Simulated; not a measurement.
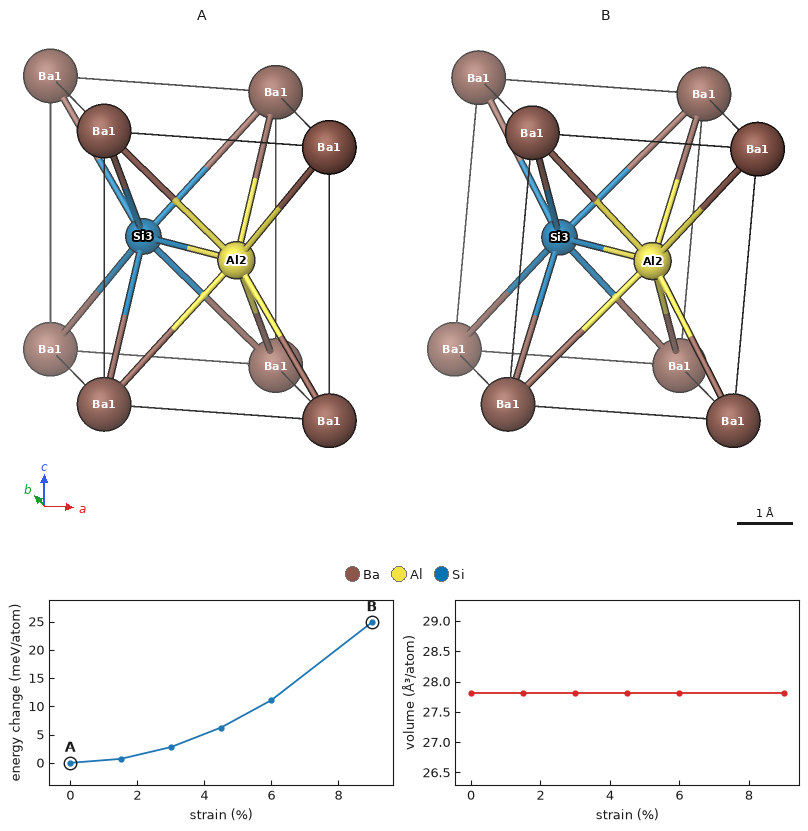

Members of a series of calculations on crystalline BaAlSi (set up in P-6m2), marked on the first curve. Style: ball-and-stick. Shown: the cell of the calculation, slightly off an axis.

The calculation used DFT PBE, scalar-relativistic, plane waves, PAW. Set-up: plane-wave cutoff 420 eV; k-point mesh 12 × 12 × 8; occupations gaussian; smearing width 0.1 eV; no spin polarisation.

### Describe the series.

Shear of c along a, cell held, atoms relaxed. A (strain 0.0 %): energy change 0.0 meV/atom, volume 27.82 Å³ per atom. B (strain 9.0 %): energy change 24.9 meV/atom, volume 27.82 Å³ per atom. The rest compares A with B. The drawn cell changes at constant volume: a = b unchanged at 4.318 Å, c 5.167 → 5.188 Å (+0.4 %), α 90.0° → 92.6°, β 90.0° → 84.9°. Among the bonded contacts that change: Al–Ba 3.590 → 3.457 to 3.737 Å, Ba–Si 3.590 → 3.455 to 3.734 Å.

Wall times with 3 atoms in the input, where recorded: PBE single point, 14 s; PBE relaxation (5 runs), 86 to 95 s each. They ran on one thread (processor not recorded). This isn't a like-for-like benchmark. The program was a development build.
